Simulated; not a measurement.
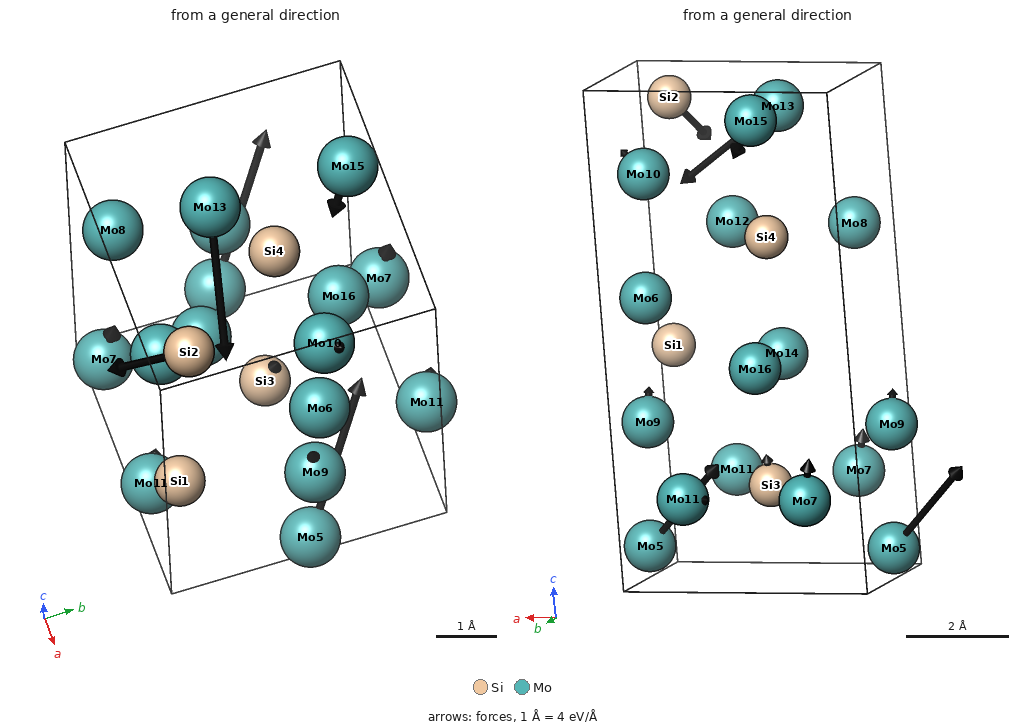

The figure gives a spheres-only picture of the atoms, viewed from two general directions. One simulation cell is outlined, and atoms on its boundary appear in each equivalent place. The arrows are the computed forces on the atoms.

System: SiMo$_{3}$. Computational set-up: DFT PBE, scalar-relativistic, plane waves, PAW, plane waves up to 420 eV, an 8×8×4 k-point grid, Gaussian smearing of 0.15 eV, no spin polarisation.

Q: Is the structure at a minimum of the energy?

A: No. The atoms still feel forces of up to about 9.7 eV/Å, far above a usual threshold of 0.01 to 0.03 eV/Å.

Provenance: a structure as deposited in the Crystallography Open Database. The cell was then strained or its atoms displaced on purpose. A calculation with the program used it as input.

Timing: the PBE single point behind this (16 atoms in its input) took 2.7 min (wall time) on 2 threads of virtual AMD Turin (Zen 5), with a peak memory of 2.3 GiB. The host was shared, so the time is rough. The program was a development build.
